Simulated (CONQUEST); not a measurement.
**Energy of CsAu along an even scaling of the cell**

System: CsAu (2 atoms in the cell).
Method: Kohn-Sham DFT of a periodic cell, PBEsol, PseudoDojo NC PBEsol, no spin polarisation (CONQUEST 1.3).

The 7 runs differ only in the geometry, by an even scaling of the cell at fixed fractional positions. The structure derives from an entry of the Crystallography Open Database.

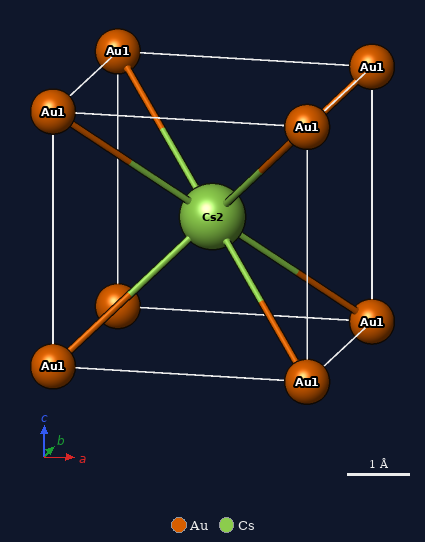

Figure 1. The structure of run 4 (ball-and-stick view of the cell of the calculation, seen slightly off an axis; atoms are numbered from 1 in the order of the input). An atom can appear more than once, as a periodic image.

**Input of run 4**
```
IO.Title CsAu
IO.Coordinates coords.dat
IO.FractionalAtomicCoords T
IO.Iprint 2
IO.Iprint_init 1
General.NumberOfSpecies 2
General.PseudopotentialType hamann
AtomMove.TypeOfRun static
AtomMove.FullStress T
Grid.PointsAlongX 40
Grid.PointsAlongY 40
Grid.PointsAlongZ 40
DM.SolutionMethod diagon
Diag.MPMesh T
Diag.GammaCentred T
Diag.MPMeshX 6
Diag.MPMeshY 6
Diag.MPMeshZ 6
Diag.kT 0.00183747
minE.SCTolerance 1e-6
SC.MaxIters 100
IO.AtomChargeOutput T
%block ChemicalSpeciesLabel
1 196.970 Au
2 132.910 Cs
%endblock
```

Command:
```bash
OMP_NUM_THREADS=1 Conquest
```

Lattice vectors (Å) and fractional positions of run 4:
```
   4.258000    0.000000    0.000000
   0.000000    4.258000    0.000000
   0.000000    0.000000    4.258000
Au  0.000000  0.000000  0.000000
Cs  0.500000  0.500000  0.500000
```

Run 3 has the same physical settings and fractional positions; its lattice vectors (Å) are:
```
   4.229422    0.000000    0.000000
   0.000000    4.229422    0.000000
   0.000000    0.000000    4.229422
```

**Results, with one run withheld**

| run | volume per atom (Å³) | free energy per atom, from the lowest run given (meV) | pressure (GPa) | gap on the mesh (eV) |
| --- | --- | --- | --- | --- |
| 1 | 36.284 | 0.68 | 0.28 | 0.69 |
| 2 | 37.056 | 0.00 | −0.11 | 0.73 |
| 3 | 37.828 | ? | ? | ? |
| 4 | 38.600 | 3.29 | −0.68 | 0.80 |
| 5 | 39.372 | 7.32 | −0.98 | 0.84 |
| 6 | 40.144 | 12.24 | −1.10 | 0.87 |
| 7 | 40.916 | 17.92 | −1.23 | 0.91 |

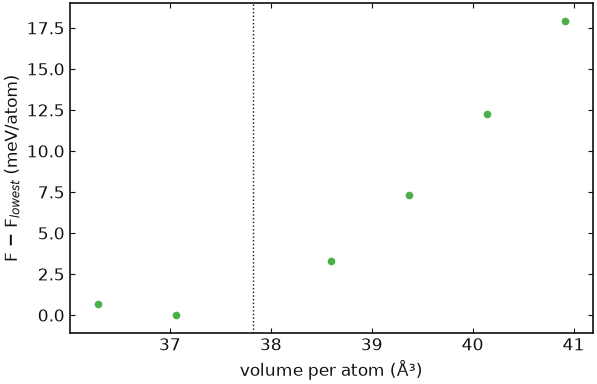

Figure 2. Free energy per atom of the runs given; the dotted line marks run 3.

Estimate the energy of run 3 from the others.

A cubic polynomial in V^(−2/3) (the Birch–Murnaghan form), fitted to the 6 runs given, misses them by at most 0.15 meV per atom. With x = V^(−2/3) − 0.08745 Å⁻², it reads F = 3.7285 − 2863.6 x + 5.086e+05 x² + 9.8938e+06 x³ (meV per atom). At run 3 it gives 0.90 meV per atom, and the run itself gives 0.80. The slope of the fit gives a pressure −dF/dV of −0.38 GPa there, and the run prints −0.32 GPa. The two needn't agree exactly: the fit is approximate, and the printed stress carries an error of its own. The fit has its minimum at 36.997 Å³ per atom, where V d²F/dV² gives 18.3 GPa: the bulk modulus at this level, since symmetry fixes the shape and the positions. The gap on the mesh goes, without turning, from 0.69 eV in run 1 to 0.91 eV in run 7; run 3 has 0.77 eV. These are gaps of this functional on this mesh, which can miss the band edges; they aren't the measured gap.

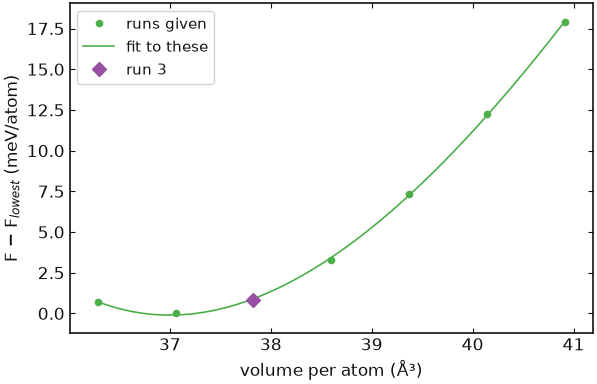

Figure 3. The fit and the withheld run.

**Some lines of the output (run 3)**
```
[...]
          DFT Total Energy                 :      -170.786113454027543 Ha
          Free Energy (E-TS)               :      -170.793821958505333 Ha
          DFT Total Energy                 :      -170.791790419590257 Ha
          Free Energy (E-TS)               :      -170.792952517309345 Ha
          DFT Total Energy                 :      -170.792620431827828 Ha
          Free Energy (E-TS)               :      -170.792813029017424 Ha
          DFT Total Energy                 :      -170.792810145372187 Ha
          Free Energy (E-TS)               :      -170.792811639505999 Ha
          DFT Total Energy                 :      -170.792811385012129 Ha
          Free Energy (E-TS)               :      -170.792811625124045 Ha
          DFT Total Energy                 :      -170.792811384660382 Ha
      | Free Energy as E-TS      =      -170.792811625124045 Ha
      |* DFT total energy        =      -170.792811384660382 Ha
    force: Average pressure:     -0.32216241 GPa
```

Notes: Spin–orbit coupling is left out, which matters for Au. With a small basis of atomic orbitals these values can differ much from converged plane-wave results.

Cost: 7 timed runs behind this (PBEsol equation of state) needed 2.7 to 3.4 min of wall time each (median 2.8 min), on one thread of Intel Xeon at 2.5 GHz (Skylake/Cascade Lake). The hosts were shared with other jobs.
